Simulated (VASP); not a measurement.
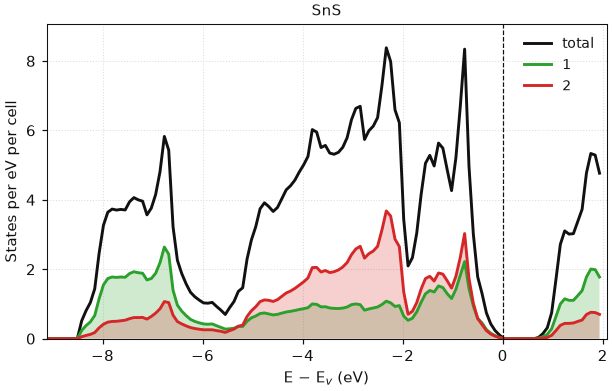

Density of states. Energies are counted from the top of the valence band. The partial curves are projected inside the PAW spheres; the rest of the total lies in parts that aren't drawn and between the spheres.

Structure: SnS, space group Pnma (No. 62), 8 atoms in the cell; a = 11.10 Å, b = 3.99 Å, c = 4.23 Å, α = 90.00°, β = 90.00°, γ = 90.00°.

Method: PBE, VASP PAW PBE potentials, release 64 (Sn_d, S), no spin polarisation, no spin-orbit coupling, 4×8×6 k mesh in the self-consistent step, 520 eV cutoff, Gaussian smearing of 0.03 eV (VASP 6.6.1).

Q: The numbered curves are projections. Which is which? The candidates: S, Sn.

A: 1 is Sn; 2 is S.

Q: Metal or insulator, going by the density of states?

A: There is a gap; over the k points computed it is 0.64 eV.

The density of states was taken on a 6×12×9 mesh with the tetrahedron method. Spin-orbit coupling is left out, which matters for Sn. LDA, GGA and most meta-GGA functionals understate gaps. The cell was derived from a database entry in an earlier step, so it needn't be the measured one.

Timing: the VASP run behind this (8 atoms in its input) took 6.4 min of wall time on 2 MPI ranks of Intel Xeon 6975P-C (Granite Rapids). Command: `mpirun -np 2 vasp_std > vasp.out`. The host was shared, so the time is rough.
